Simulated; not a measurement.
# H: what the fields show

```
H
1.0
     5.43260    0.00000    0.00000
    -2.71630    4.70477    0.00000
     0.00000    0.00000    4.49460
H
2
Direct
  0.33333 0.66667 0.25000
  0.66667 0.33333 0.75000
```

Space group P6₃/mmc; a cell that goes back to a database of computed crystals (as listed there, or changed since), not necessarily the ambient phase; spin-polarised.

The calculation used an electronic-structure code, DFT PBE, scalar-relativistic, plane waves, PAW.

Core electrons are frozen (PAW), and the valence fields are smoothed inside the atomic spheres.

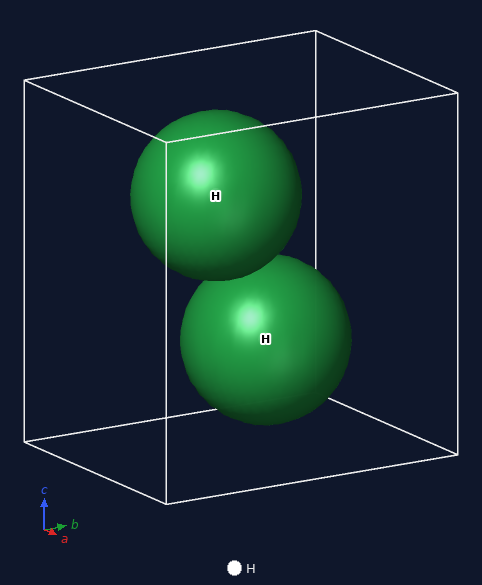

Figure 1. Isosurfaces of the magnetisation density (up minus down) at +0.04 (green) and −0.04 e/Å³ (red), seen slightly off an axis.

Q: Describe the spin distribution.

A: The largest spin moments sit on H: +1.0 μB (×2) in one cell of 2 atoms: parallel moments (a ferromagnetic arrangement) in this solution. The cell of the calculation (2 atoms) carries 2.0 μB of net spin moment. Only one sign reaches the isovalue.

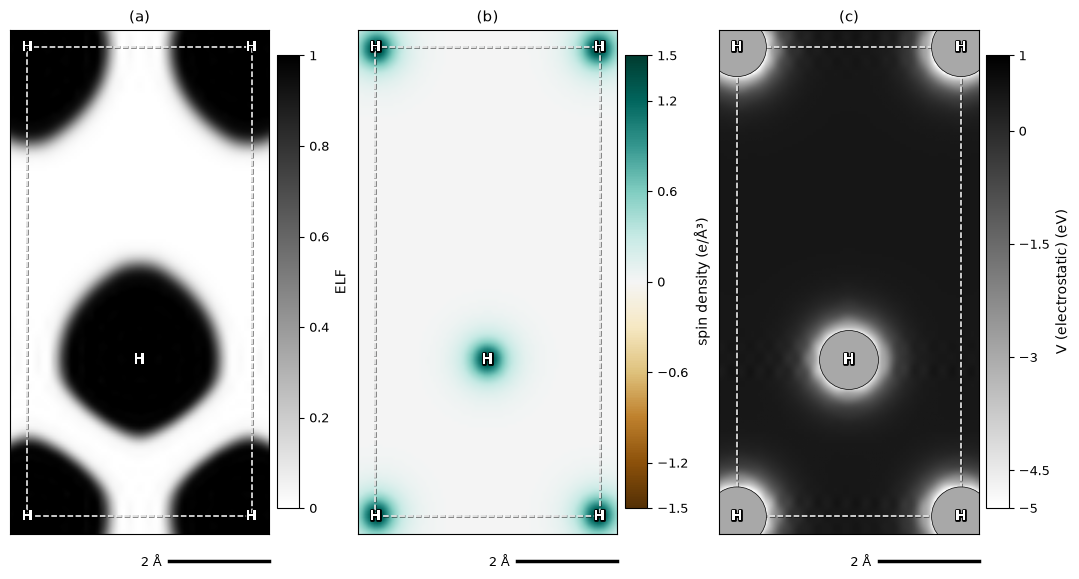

Figure 2. (a) ELF; (b) spin density (up minus down); (c) electrostatic potential energy of an electron on the (110) plane of the conventional cell. Grey discs cover the atomic cores in the potential map.

Q: Describe what can be read from this map.

A: The section cuts through H sites. H–H (3.86 Å): the ELF is about 0 at the midpoint.

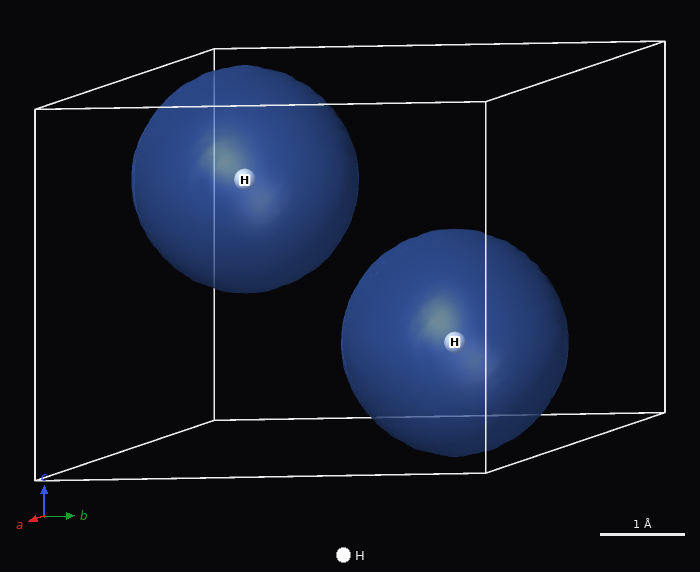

Figure 3. Isosurface of the electron localisation function at 0.75 (blue), seen slightly off an axis. Core shells and regions of very low density are left out.

Q: Where are the electrons localised?

A: At this value the surface marks out two regions around hydrogen nuclei, counted in one cell of 2 atoms. Regions shared between cells count once. Along the contacts the grid gives the following. H–H (3.86 Å): the ELF peaks at about 1 in the valence shell of H, 1.0 Å from its nucleus, and drops to about 0 between the two atoms.

Q: Does the calculation give a band gap?

A: It is gapped, with a Kohn–Sham gap of 6.8 eV on the k-point mesh, an upper bound to the gap of this method.

Run time: the PBE single point behind this (2 atoms in its input) took 13 s on one thread of Arm Neoverse V1, with a peak memory of 0.34 GiB. Command: `dft run input.yaml --threads 1 --pin off --max-ram 2048MiB --backend cpu --events-out ev --progress --plain --runs-dir out`. The host was shared, and the program was a development build.
